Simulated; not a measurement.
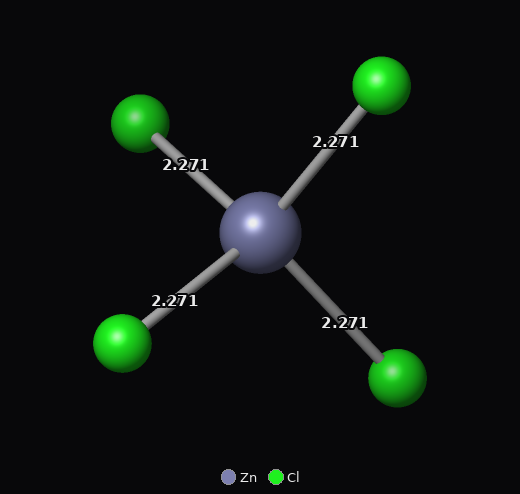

The surroundings of site Zn1 (at 0.000, 0.000, 0.000) in ZnCl2 (I-42d, No. 122), with bond lengths in Å.

Origin of the cell: the geometry relaxed at fixed volume with the program, DFT r2SCAN, scalar-relativistic, plane waves, PAW.

```
Zn Cl
1.0
     5.31432    0.00000    0.00000
     0.00000    5.31432    0.00000
     0.00000    0.00000   10.28559
Zn Cl
4 8
Cartesian
  0.0000 0.0000 0.0000
  0.0000 2.6572 2.5714
  2.6572 2.6572 5.1428
  2.6572 0.0000 7.7142
  1.3185 1.3286 1.2857
  3.9857 1.3386 3.8571
  3.9958 3.9857 1.2857
  1.3286 3.9757 3.8571
  3.9757 3.9857 6.4285
  1.3286 3.9958 8.9999
  1.3386 1.3286 6.4285
  3.9857 1.3185 8.9999
```

Bond valence s = exp((R0 − d)/b), R0 fitted to published crystal structures with b = 0.37 Å; R0 in Å: Zn2+–Cl 2.005.

**Calculate the bond-valence sum of Zn1 from the bonds drawn.**

4 × 0.487 = 1.95 v.u., against a formal valence of 2: a close match.

**And over the whole structure?**

```json
{"site": "Zn1", "x, y, z": "0.000, 0.000, 0.000", "formal valence": "+2", "bond-valence sum": "1.97", "difference": "-0.03"}
{"site": "Cl1", "x, y, z": "0.248, 0.250, 0.125", "formal valence": "−1", "bond-valence sum": "0.99", "difference": "-0.01"}
```

These sums include all anions within 5 Å. The global instability index (root mean square of the differences over all atoms) is 0.02 v.u.: little strain.

Time and hardware: the r2SCAN fixed-volume relaxation behind this (6 atoms in its input) took 3.2 min of wall time on one thread (processor not recorded). The program was a development build.
